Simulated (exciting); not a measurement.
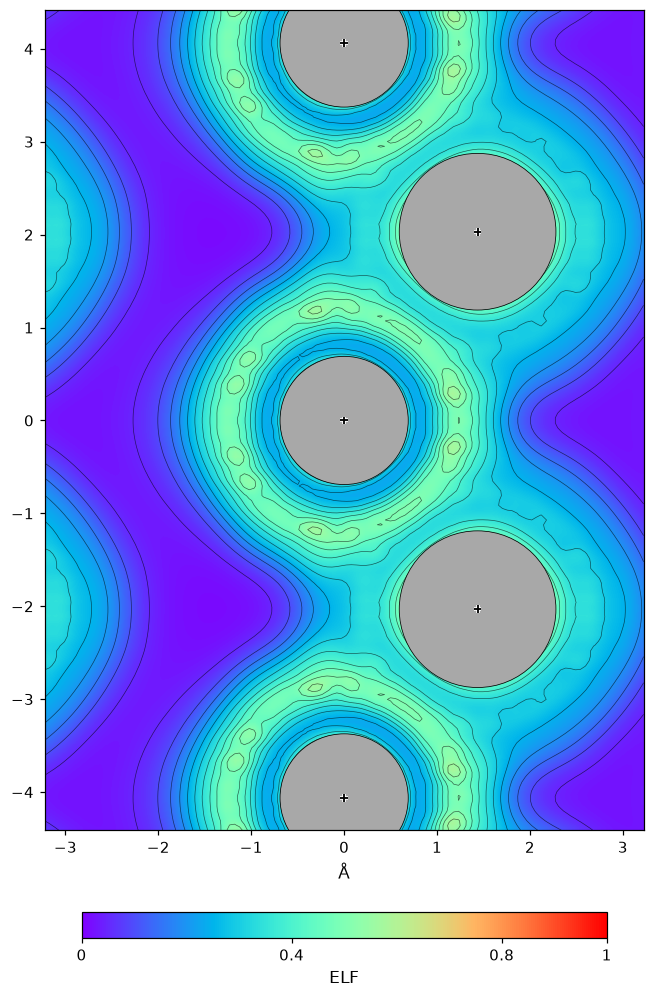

The electron localisation function on a plane through atoms (crosses mark nuclei in the plane; grey discs cover the cores).

Method: Kohn-Sham DFT of a periodic cell, PBEsol, all-electron LAPW+lo, shipped species files in exciting.

Candidates:
A. Ag, a = 3.31 Å, b = 3.31 Å, c = 3.31 Å, α = 90.00°, β = 90.00°, γ = 90.00°. Space group Im-3m; a cell that goes back to a database of computed crystals (as listed there, or changed since), not necessarily the ambient phase.
B. TePt, a = 5.75 Å, b = 5.75 Å, c = 5.75 Å, α = 90.00°, β = 90.00°, γ = 90.00°. Space group F-43m; a cell that goes back to a database of computed crystals (as listed there, or changed since), not necessarily the ambient phase; a generated structure, not necessarily the stable one.
C. NiO, a = 4.17 Å, b = 4.17 Å, c = 4.17 Å, α = 90.00°, β = 90.00°, γ = 90.00°. Space group Fm-3m; spin-polarised.

Which system is this?

Candidate B: TePt on the (101) plane of the conventional cell, which holds Te and Pt. Te–Pt (2.49 Å): the ELF reaches about 0.50 near the midpoint.

Timing: 3 timed runs behind this (PBEsol single point) needed 69 s to 6.7 min of wall time each, on one thread of various Arm Neoverse and Intel Xeon processors. Launch command: `OMP_NUM_THREADS=1 exciting_smp`. The hosts were shared with other jobs.
